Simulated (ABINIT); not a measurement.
# Geometry relaxation of TaN (part 3 of 3)

The same run, continued: TaN (P-6m2, 2 atoms in the cell); Kohn-Sham DFT of a periodic cell, LDA, JTH PAW LDA v2.0, no spin polarisation (ABINIT 10.8.3); cutoff 707.5 eV, 10×10×9 k-mesh, fermi-dirac of 0.05 eV. The structure derives from an entry of the Crystallography Open Database.

Geometry of the input (Å; fractional positions):
```
2.9380  0.0000  0.0000
-1.4690  2.5444  0.0000
0.0000  0.0000  2.8830
Ta 0.0000  0.0000  0.5000
N  0.6667  0.3333  0.0000
```

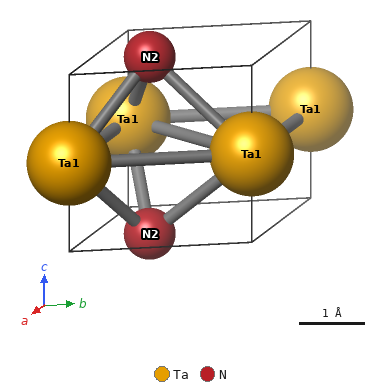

Fig. 1: The geometry at step 2 of the log (ball-and-stick view of the cell of the calculation, seen slightly off an axis; atoms are numbered from 1 in the order of the input).

Trajectory as extended XYZ (Å, eV, eV/Å), 5 frames, from step=0 to step=4
```
2
Lattice="2.9380 0.0000 0.0000 -1.4690 2.5444 0.0000 0.0000 0.0000 2.8830" Properties=species:S:1:pos:R:3:forces:R:3 step=0 energy=-1888.05712
Ta    0.0000    0.0000    1.4415    0.0000   0.0000   0.0000
N     1.4690    0.8481    0.0000    0.0000   0.0000   0.0000
2
Lattice="2.9036 0.0000 0.0000 -1.4518 2.5146 0.0000 0.0000 0.0000 2.8440" Properties=species:S:1:pos:R:3:forces:R:3 step=1 energy=-1888.08495
Ta    0.0000    0.0000    1.4220    0.0000   0.0000   0.0000
N     1.4518    0.8382    0.0000    0.0000   0.0000   0.0000
2
Lattice="2.9059 0.0000 0.0000 -1.4529 2.5166 0.0000 0.0000 0.0000 2.8489" Properties=species:S:1:pos:R:3:forces:R:3 step=2 energy=-1888.08525
Ta    0.0000    0.0000    1.4245    0.0000   0.0000   0.0000
N     1.4529    0.8389    0.0000    0.0000   0.0000   0.0000
2
Lattice="2.9055 0.0000 0.0000 -1.4527 2.5162 0.0000 0.0000 0.0000 2.8492" Properties=species:S:1:pos:R:3:forces:R:3 step=3 energy=-1888.08525
Ta    0.0000    0.0000    1.4246    0.0000   0.0000   0.0000
N     1.4527    0.8387    0.0000    0.0000   0.0000   0.0000
2
Lattice="2.9053 0.0000 0.0000 -1.4527 2.5161 0.0000 0.0000 0.0000 2.8494" Properties=species:S:1:pos:R:3:forces:R:3 step=4 energy=-1888.08525
Ta    0.0000    0.0000    1.4247    0.0000   0.0000   0.0000
N     1.4527    0.8387    0.0000    0.0000   0.0000   0.0000
```

Summary

```json
{"quantity": "outcome", "value": "converged"}
{"quantity": "space group (tolerance 0.01 Å)", "value": "P-6m2 (187)"}
{"quantity": "electrons treated", "value": "18"}
{"quantity": "free energy", "value": "−1888.0853 eV"}
{"quantity": "Fermi energy", "value": "5.149 eV"}
{"quantity": "gap on the k-point mesh", "value": "none (metallic)"}
{"quantity": "pressure", "value": "0.00 GPa"}
{"quantity": "final volume", "value": "20.83 Å³"}
{"quantity": "largest force (length of the vector) at the end", "value": "under 0.001 eV/Å"}
{"quantity": "final cell", "value": "a = 2.905 Å, b = 2.905 Å, c = 2.849 Å, α = 90.00°, β = 90.00°, γ = 120.00°"}
{"quantity": "hardware", "value": "1 thread of Arm Neoverse V2, 24 GiB of memory available, shared host"}
{"quantity": "wall time", "value": "2 min"}
{"quantity": "peak memory", "value": "0.13 GiB"}
```

Notes

Spin–orbit coupling is left out, which matters for Ta.
